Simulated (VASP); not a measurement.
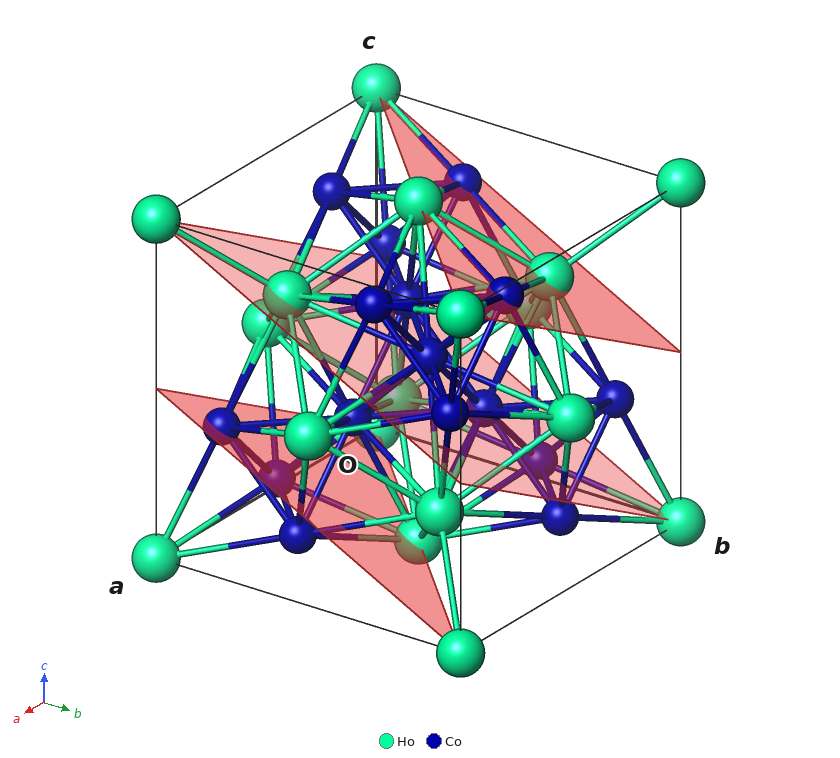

For HoCo₂, coordinates from a relaxation with VASP 6.6.1, VASP Kohn-Sham DFT of a periodic cell, PW91, VASP PAW PBE potentials, recommended: every member of one family of equally spaced planes, hx + ky + lz = a whole number, that cuts the unit cell is shaded (one member passes through the origin O). Symmetry computed with spglib at a tolerance of 0.002 Å; standard conventional cell.

a = 7.120 Å, b = 7.120 Å, c = 7.120 Å, α = 90.00°, β = 90.00°, γ = 90.00°.

Index the planes.

Answer. (1 −1 −2); the opposite sign names the same planes. The member next to the origin meets the axes a at 1, b at −1, c at −1/2.

What is the spacing?

Answer. d = 2.907 Å.

Which atoms of the cell lie in these planes (within 0.03 Å)?

Answer. 4 of the 16 Co, 4 of the 8 Ho.

Run time: the PW91 cell relaxation behind this (6 atoms in its input) needed 56 min of wall time on one MPI rank of Intel Xeon 6975P-C (Granite Rapids). The command was `mpirun -np 1 vasp_std > vasp.out`. The host was shared with other jobs.
